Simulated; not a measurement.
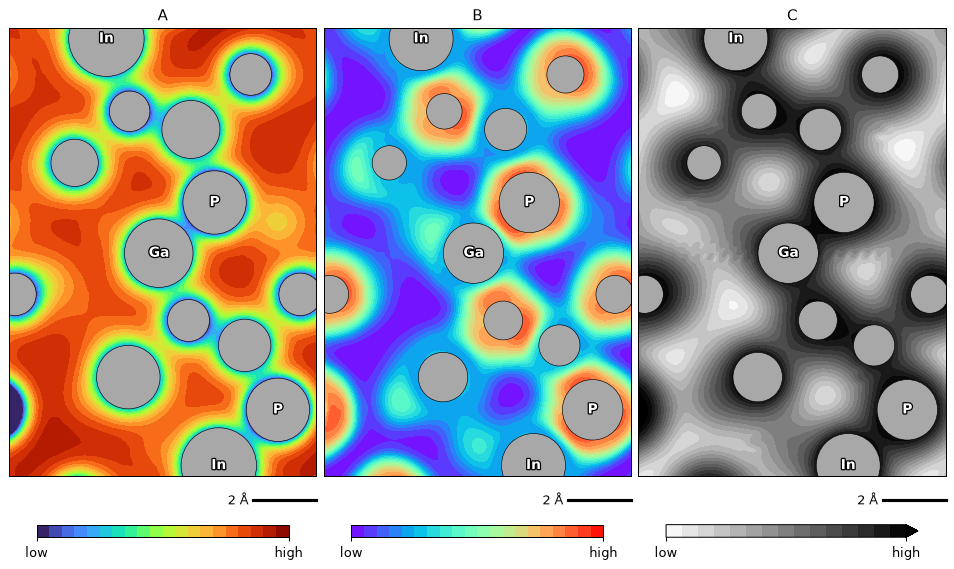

In₇Ga₆P₁₄ (cell charge +1, with a compensating background) (cell with a defect): 3 fields on the (11̄0) plane of the calculation cell, with unlabelled colour scales. Grey discs cover the atomic cores.

Theory: DFT PBE, scalar-relativistic, plane waves, PAW.

### Which field does each panel show? The fields are: electron localisation function, electrostatic potential energy of an electron and valence pseudo-density.

Panel A: electrostatic potential energy of an electron (low next to the atoms, rising into the space between them). Panel B: electron localisation function. Panel C: valence pseudo-density. From the grid: Ga–P (2.40 Å): ρ is about 0.5 e/Å³ halfway; the ELF peaks at about 0.90 in the valence shell of P, 0.9 Å from its nucleus, and is about 0.75 at the midpoint. In–P (2.59 Å): the density is about 0.42 e/Å³ at the midpoint; the ELF peaks at about 0.90 in the valence shell of P, 0.8 Å from its nucleus, and is about 0.55 at the midpoint.

Timing: the PBE relaxation behind this (27 atoms in its input) took 83 s on 4 threads of Arm Neoverse V2, with a peak memory of 2 GiB. The command was `dft run input.yaml --threads 4 --pin off --max-ram 10240MiB --backend cpu --events-out ev --progress --plain --runs-dir out`. The host was shared, and the program was a development build.
